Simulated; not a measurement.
Structure data:

```cif
data_structure
_symmetry_space_group_name_H-M 'F m m 2'
_symmetry_Int_Tables_number 42
_cell_length_a 2.5077
_cell_length_b 6.6790
_cell_length_c 4.3377
_cell_angle_alpha 90.000
_cell_angle_beta 90.000
_cell_angle_gamma 90.000
_cell_volume 72.65
loop_
_atom_site_label
_atom_site_type_symbol
_atom_site_symmetry_multiplicity
_atom_site_Wyckoff_symbol
_atom_site_fract_x
_atom_site_fract_y
_atom_site_fract_z
_atom_site_occupancy
B1 B 4 a 0.50000 0.00000 0.50011 1
N1 N 4 a 0.50000 0.00000 0.16659 1
```

Work out the structure from the coordinates.

Answer. The formula is BN. The space group is Fmm2 (No. 42); the lattice is face-centred orthorhombic. In the cell are 4 B, 4 N, which makes 4 formula units. Each B has three N in a trigonal planar arrangement at 1.45 Å. N is surrounded by three B in a trigonal planar arrangement at 1.45 Å. The contacts within bonding distance build BN layers parallel to (010).

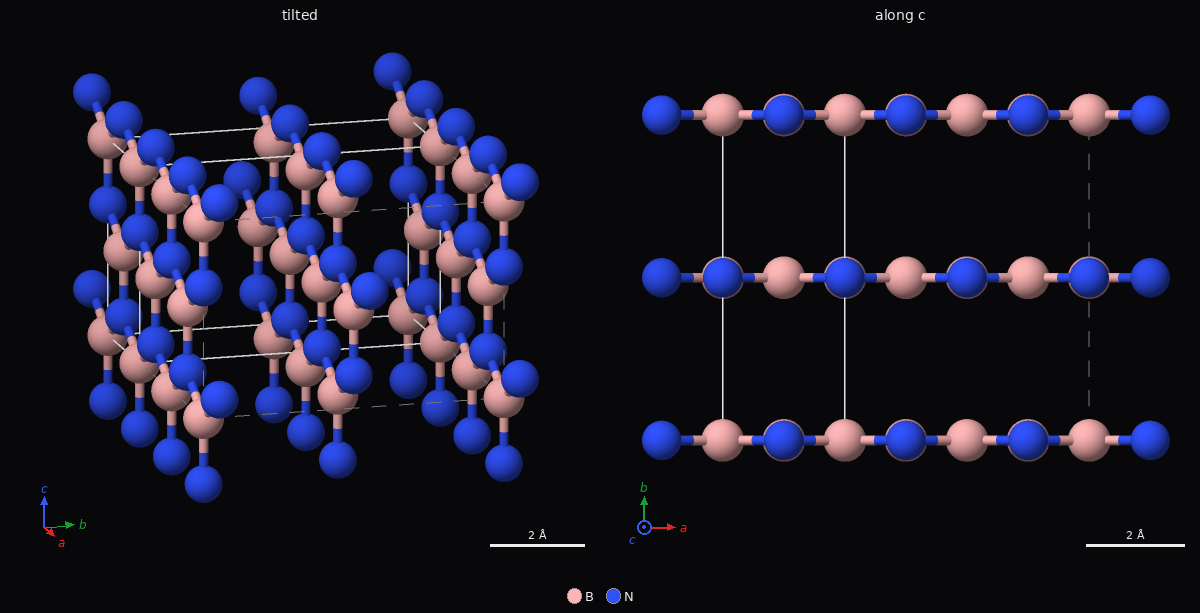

A ball-and-stick rendering, viewed slightly off an axis and along the c axis. The solid frame is a single conventional unit cell within a 3×1×1 block. Some neighbours outside the box are added. Colours: boron pink, nitrogen blue.

The structure was taken from a structure listed in the Materials Project. Earlier steps of the study may have refined or changed the cell and positions. A calculation with the program used it as input.

The HSE06 single point behind this (2 atoms in its input) took 2.2 min on 2 threads of AMD EPYC 7R43 (Zen 3), with a peak memory of 1.3 GiB. Command: `dft run input.yaml --threads 2 --pin off --max-ram 5120MiB --backend cpu --events-out ev --progress --plain --runs-dir out`. The host was shared with other jobs. The program was a development build.
